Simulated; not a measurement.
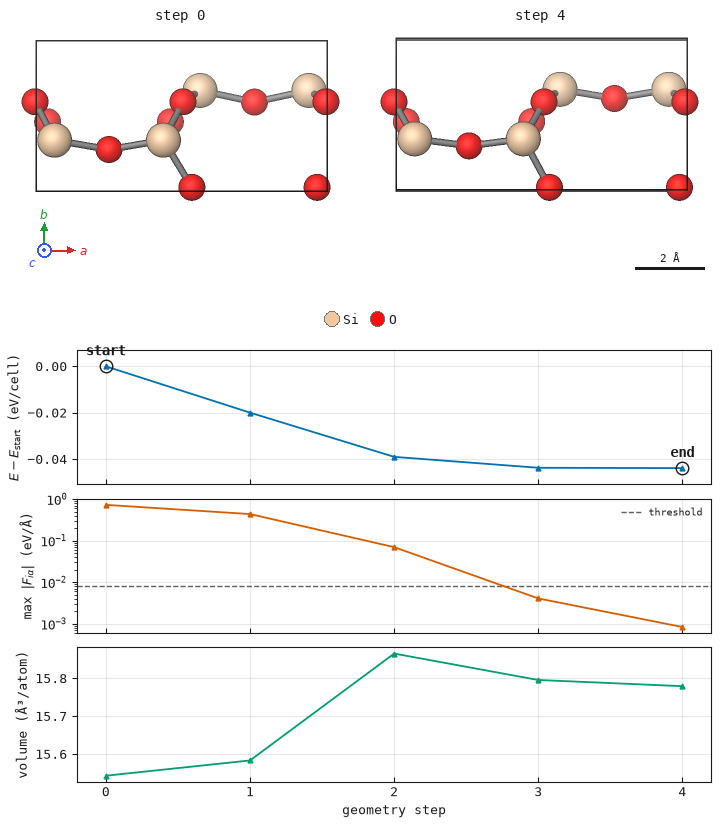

First and last geometry of a relaxation of crystalline SiO2 (set up in Pm), with the history of the run. The picture is a ball-and-stick view of the cell of the calculation, seen along the c axis.

Case: biaxial strain in the a-b plane of +2.0 %; c and atoms relaxed.

Theory: DFT r2SCAN, scalar-relativistic, plane waves, PAW. Set-up: plane-wave cutoff 500 eV; k-point mesh 4 × 6 × 6; occupations gaussian; smearing width 0.02 eV; no spin polarisation; cell relaxed at fixed a, b, gamma; force threshold 0.008 eV/Å; at most 40 steps.

What do the curves and the structures tell?

The run was cut off at its time limit before it had confirmed the relaxation, so the last structure need not be the relaxed one. After 4 geometry steps the energy has fallen by 43.9 meV per cell of the calculation. The largest force component goes from 0.73 to 0.00084 eV/Å. The pressure goes from −1.65 to −1.14 GPa. An O atom moves most relative to the cell: 0.080 Å along [0 2 1]. By element the largest moves are O 0.080 Å, Si 0.003 Å. The drawn cell changes as follows: a unchanged at 8.457 Å, b unchanged at 5.153 Å, c 5.035 → 5.058 Å (+0.5 %), α 121.8° → 120.8°; the volume changes by +1.5 %. Near-neighbour distances that change, for instance: O–Si 1.631 → 1.615 Å, O–Si 1.595 → 1.611 Å. Among the angles between lasting bonds that change: Si–O–Si 150.8° → 155.5°, Si–O–Si 153.4° → 157.3°, Si–O–Si 153.6° → 157.1°. The space group stays Pm (No. 6).

```tsv
step	E − E(0), meV/atom	largest force component, eV/Å	pressure, GPa	volume, Å³/atom
0	0.00	0.7285	-1.65	15.543
1	-1.66	0.4377	-1.87	15.583
2	-3.25	0.0700	-0.40	15.865
3	-3.64	0.0041	-1.14	15.796
4	-3.65	0.0008	-1.14	15.779
```

Timing: the r2SCAN cell relaxation behind this (12 atoms in its input) was stopped at its time limit after 7.5 min of wall time on 2 threads of Intel Xeon at 2.5 GHz (Skylake/Cascade Lake), with a peak memory of 1.1 GiB. Command: `dft run input.yaml --threads 2 --pin off --max-ram 5120MiB --backend cpu --events-out ev --progress --plain --runs-dir out`. The host was shared, and the program was a development build.
